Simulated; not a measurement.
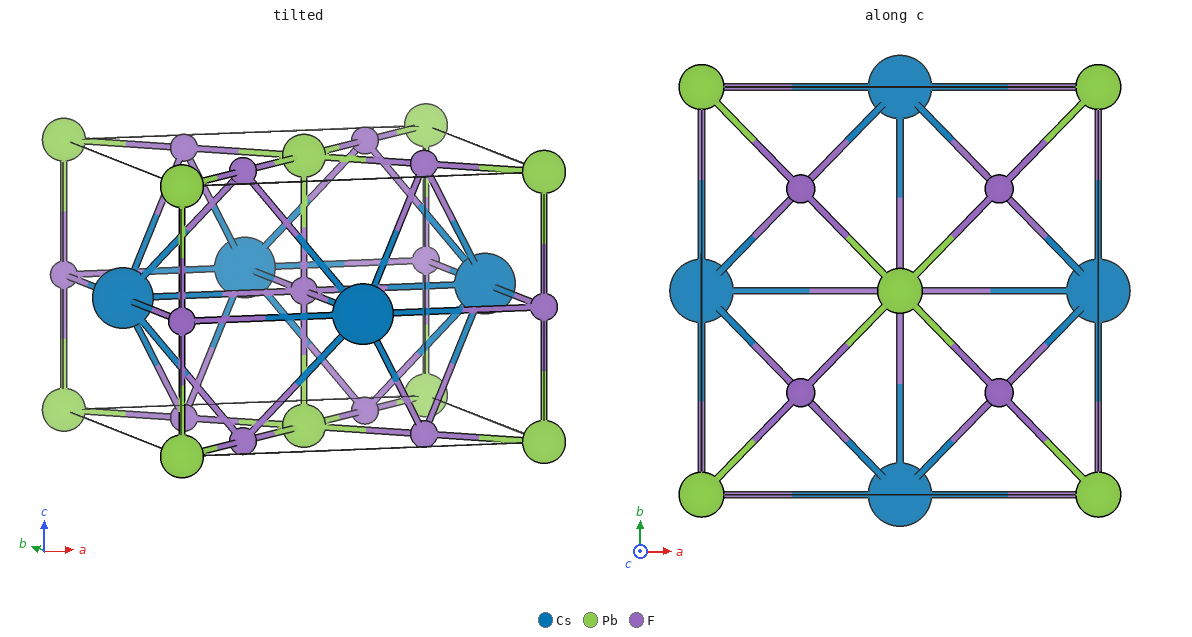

The crystal in a ball-and-stick representation, seen slightly off an axis and along the c axis. The edges of the conventional unit cell are marked.

CsPbF₃, space group Cmmm (No. 65), a = 6.745 Å, b = 6.928 Å, c = 4.834 Å, α = 90.00°, β = 90.00°, γ = 90.00°. The cell started as a structure based on an entry of the Crystallography Open Database. The cell was then strained or its atoms displaced on purpose. It was run through an electronic-structure code as a DFT input.

This one geometry was computed with an electronic-structure code (DFT, plane waves, PAW) at three levels of theory: r2SCAN, HSE06 and PBE. It was relaxed with r2SCAN and then strained.

Which level gives the highest pressure at this volume, and what does that say about its equilibrium volume?

Highest: PBE (1.9 GPa), which points to the largest equilibrium volume. Lowest, with the smallest volume: r2SCAN (0.0 GPa). Levels within 0.5 GPa of each other can't be told apart.

How does the band gap change with the level of theory?

PBE: a gap of 2.70 eV, direct; r2SCAN: a gap of 3.10 eV, direct; HSE06: a gap of 3.73 eV, direct.

Collect the results in a table.

| level | cutoff (eV) | k-mesh of the run's cell | gap (eV) | pressure (GPa) |
| --- | --- | --- | --- | --- |
| r2SCAN | 500 | 6×6×6 | 3.10 | 0.0 |
| HSE06 | 420 | 4×4×4 | 3.73 | 0.9 |
| PBE | 420 | 6×6×6 | 2.70 | 1.9 |

Gaps are taken on the k-mesh, the band path or extra points of each run.

Wall time of the runs with 5 atoms in the input: PBE single point, 3 s; r2SCAN single point, 7.1 s; HSE06 single point, 51 s. They ran on 4 threads of Arm Neoverse V1. Launch command: `dft run input.yaml --threads 4 --pin off --max-ram 4608MiB --backend cpu --events-out ev --progress --plain --runs-dir out`. Each time covers all that its run computed. The hosts were shared with other jobs. The program was a development build.
